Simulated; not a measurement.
**AlN: density, localisation and related maps**

The calculation's input:

```
crystal:
  lattice:
    - [-3.3134793387, 0.0, 0.0]
    - [0.0, 0.0, -4.18759024]
    - [0.0, -5.7391145645, 0.0]
  atoms:
    - { symbol: Al, position: [0.5555307522, 0.2346278035, 0.1666666667] }
    - { symbol: Al, position: [-0.0555307522, 0.2346278035, 0.6666666667] }
    - { symbol: Al, position: [0.0555307522, 0.7346278035, 0.3333333333] }
    - { symbol: Al, position: [0.4444692478, 0.7346278035, 0.8333333333] }
    - { symbol: "N", position: [0.5535041009, 0.7796113022, 0.1666666667] }
    - { symbol: "N", position: [-0.0535041009, 0.7796113022, 0.6666666667] }
    - { symbol: "N", position: [0.0535041009, 0.2796113022, 0.3333333333] }
    - { symbol: "N", position: [0.4464958991, 0.2796113022, 0.8333333333] }
basis:
  ecutwfc: 520.0
kpoints:
  mp_grid: { grid: [8, 6, 4] }
hamiltonian:
  xc: pbe
  pseudopotentials: { kind: paw, paw: { folder: soft_1 } }
scf:
  occupations: { method: gaussian, width: 0.05 }
output:
  forces: true
  stress: true
  eigenvalues: true
  write_density: true
  write_potential: true
  elf: true
  volumetric_format: npy
```

Run with:

```sh
dft run input.yaml --threads 2 --pin off --max-ram 4096MiB --backend cpu --events-out ev --progress --plain --runs-dir out
```

Below, planes, directions and counts refer to the conventional cell (a = 5.74 Å, b = 3.31 Å, c = 4.19 Å, α = 90.00°, β = 90.00°, γ = 90.00°).

Space group Pna2₁; a point of a scan over the structure, not its minimum; a cell that goes back to a database of computed crystals (as listed there, or changed since), not necessarily the ambient phase; not relaxed (largest force 0.9 eV/Å); PAW files of the earlier set (soft_1).

Theory: DFT PBE, scalar-relativistic, plane waves, PAW.

In a PAW calculation such maps are meaningful between the atoms, not at the nuclei.

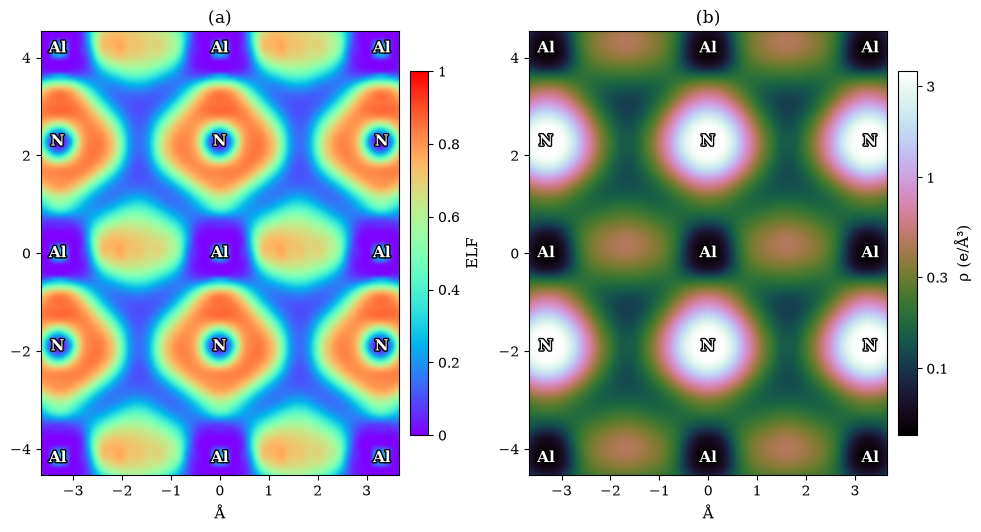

Figure 1. (a) ELF; (b) valence electron density on the (100) plane of the conventional cell.

### What do the fields say about this system?

- Atoms in the plane: Al and N.
- Al–N (1.91 Å): ρ is about 0.66 e/Å³ halfway; the ELF peaks at about 0.85 in the valence shell of N, 0.6 Å from its nucleus, and is about 0.85 at the midpoint.
- Between the atoms the lowest density in this plane is 0.11 e/Å³.

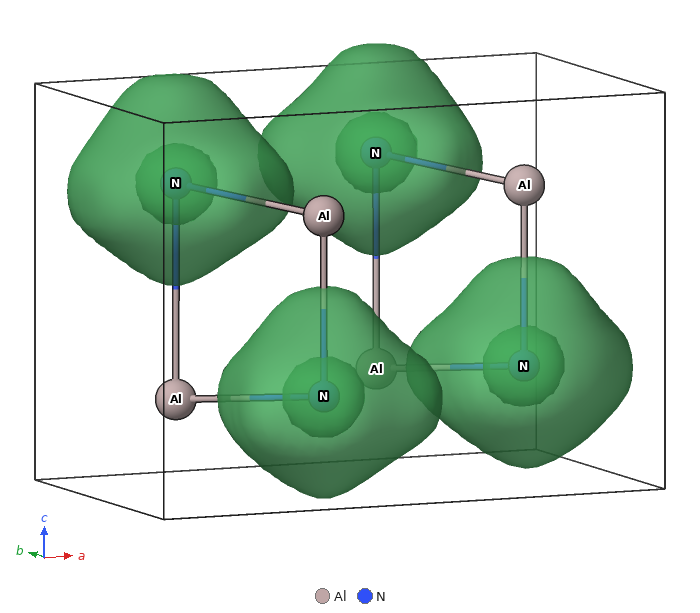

Figure 2. Isosurface of the ELF at 0.65 (green), seen slightly off an axis. Core shells and regions of very low density are left out. Sticks mark near contacts.

### Where are the electrons localised?

The surface consists of four regions on N in which the atom's valence shell and bonds are merged, counted in one cell of 8 atoms. Regions shared between cells count once. Profiles from the grid: Al–N (1.96 Å): the ELF peaks at about 0.85 in the valence shell of N, 0.8 Å from its nucleus, and is about 0.85 at the midpoint.

### Does the calculation give a band gap?

It is gapped, with a Kohn–Sham gap of 3.3 eV on the k-point mesh (the band edges may lie off the mesh, which would make the gap smaller).

The PBE single point behind this (8 atoms in its input) took 17 s of wall time on 2 threads of Arm Neoverse N1, with a peak memory of 0.39 GiB. The host was shared, and the program was a development build.
